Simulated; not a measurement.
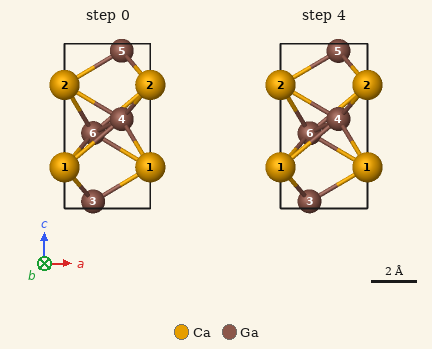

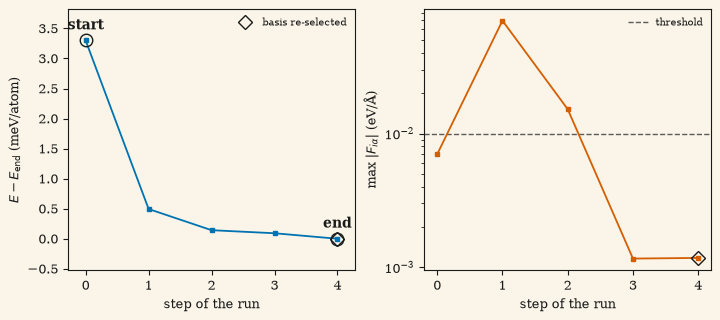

First and last geometry of a relaxation of a crystal of CaGa2 (built on the database_194 type), with the history of the run. The picture is a ball-and-stick view of the cell of the calculation, seen along the b axis.

Case: structure listed in a database for this formula (P6_3/mmc, No. 194).

Level of theory: DFT PBE, scalar-relativistic, plane waves, PAW.

Input
```yaml
crystal:
  lattice:
    - [4.4432617983, 0.0, 0.0]
    - [-2.2216308992, 3.847977593, 0.0]
    - [0.0, 0.0, 7.38766439]
  atoms:
    - { symbol: Ca, position: [0.0, 0.0, 0.25] }
    - { symbol: Ca, position: [0.0, 0.0, 0.75] }
    - { symbol: Ga, position: [0.33333333, 0.66666667, 0.04252573] }
    - { symbol: Ga, position: [0.66666667, 0.33333333, 0.54252573] }
    - { symbol: Ga, position: [0.66666667, 0.33333333, 0.95747427] }
    - { symbol: Ga, position: [0.33333333, 0.66666667, 0.45747427] }
basis:
  ecutwfc: 420
kpoints:
  mp_grid: { grid: [12, 12, 6] }
hamiltonian:
  xc: pbe
scf:
  occupations: { method: gaussian, width: 0.1 }
output:
  forces: true
  stress: true
  eigenvalues: true
relax:
  adjacent_minimum: "off"
  f_tol: 0.01
  max_steps: 80
  cell: { stress_tol: 0.05 }
```

Command:
```bash
dft run input.yaml --threads 1 --pin off --max-ram 2560MiB --backend cpu --events-out ev --progress --plain --runs-dir out
```

**What do the curves and the structures tell?**

It converged. The largest moves relative to the cell, 0.005 Å, are those of Ga3, Ga4, Ga5 and Ga6. Ga3 goes along +c. Ca stays in place. The volume changes by +2.6 %, with a = b 4.443 → 4.501 Å (+1.3 %), c 7.388 → 7.385 Å (0.0 %). Some distances before and after: Ga3–Ga5 2.641 → 2.676 Å, Ca1–Ga4 3.354 → 3.383 Å, Ca1–Ga3 2.988 → 3.014 Å. The space group stays P6_3/mmc (No. 194). The energy falls by 3.3 meV per atom in 3 accepted moves (4 points after the start). Largest force component: 0.007 eV/Å at the start, 0.0012 eV/Å at the end. Pressure: 1.50 GPa at the start and 0.01 GPa at the end. At 1 point the geometry stayed and the basis and grid were re-selected for the new cell (energy shift of 0.1 meV per atom at most each time).

The PBE cell relaxation behind this (6 atoms in its input) took 4.5 min (wall time) on one thread of Arm Neoverse N1, with a peak memory of 0.58 GiB. The host was shared with other jobs. The program was a development build.
